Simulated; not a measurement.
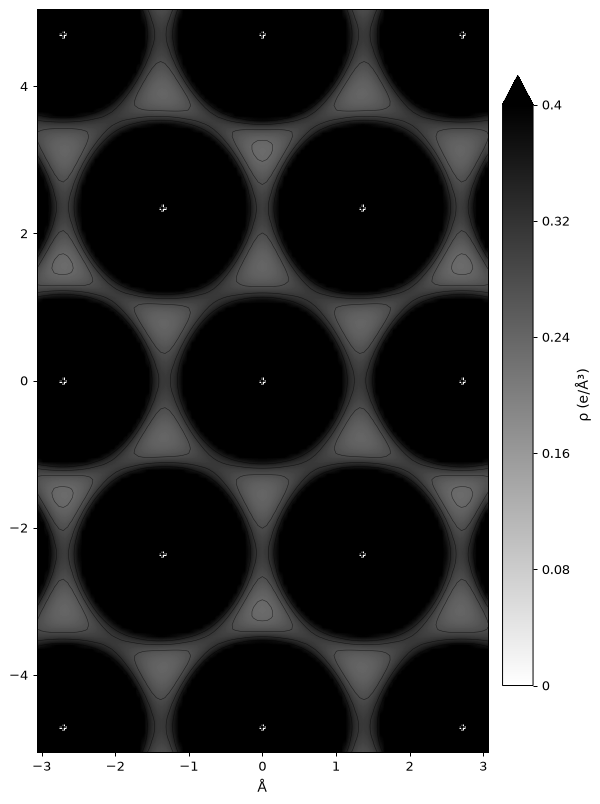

The valence electron density on a plane through atoms (crosses mark nuclei in the plane).

These are results of DFT r2SCAN, scalar-relativistic, plane waves, PAW, not measurements.

Candidates:
A. InAg3, a = 3.84 Å, b = 3.84 Å, c = 3.84 Å, α = 90.00°, β = 90.00°, γ = 90.00°. Space group Pm-3m; computed pressure about 50 GPa in this cell.
B. Ga, a = 2.81 Å, b = 2.81 Å, c = 4.52 Å, α = 90.00°, β = 90.00°, γ = 90.00°. Space group I4/mmm; changed on purpose from its base cell (strain +0.000 along x and y, +0.015 along z, atoms carried along); computed without spin polarisation.

Which candidate gave the map?

Answer. Candidate A: InAg3 on the (111) plane of the conventional cell, which holds In and Ag. In–Ag (2.72 Å): the density is about 0.31 e/Å³ at the midpoint. Ag–Ag (2.72 Å): ρ is about 0.3 e/Å³ halfway.

Time and hardware: of two timed runs behind this, the shorter needed 38 s of wall time and the longer 4 min, on one thread of Arm Neoverse N1 or Arm Neoverse V1. Of these: r2SCAN single point, 38 s. The hosts were shared, so the times are rough. The program was a development build.
